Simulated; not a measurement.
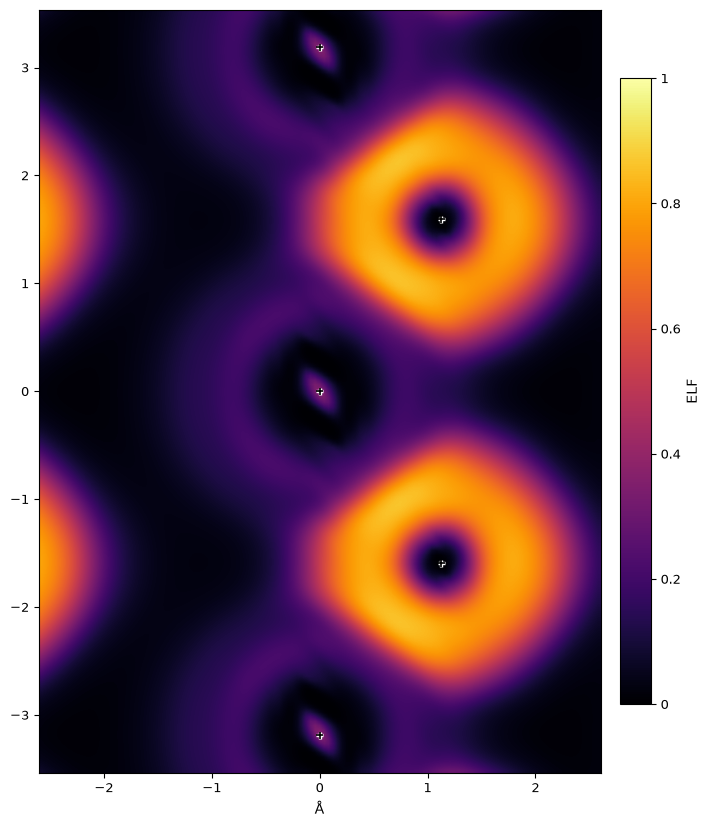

The ELF on a plane through atoms (crosses mark nuclei in the plane).

Theory: Kohn-Sham DFT of a periodic cell, HSE06, built-in PAW.

Candidates:
A. ZrSe2, a = 3.80 Å, b = 3.80 Å, c = 6.19 Å, α = 90.00°, β = 90.00°, γ = 120.00°. Space group P-3m1.
B. GaN, a = 4.51 Å, b = 4.51 Å, c = 4.51 Å, α = 90.00°, β = 90.00°, γ = 90.00°. Space group F-43m; a cell that goes back to a database of computed crystals (as listed there, or changed since), not necessarily the ambient phase.

Q: Which candidate gave the map?

A: Candidate B: GaN on the (011) plane of the conventional cell, which holds Ga and N. Ga–N (1.95 Å): the ELF peaks at about 0.85 in the valence shell of N, 0.7 Å from its nucleus, and is about 0.50 at the midpoint.

Timing: of two timed runs behind this (HSE06 band structure; inputs of 2 to 3 atoms), the shorter took 5 min of wall time and the longer 7.3 min, on 2 threads of Intel Xeon at 2.5 GHz (Skylake/Cascade Lake). The hosts were shared, and the program was a development build.
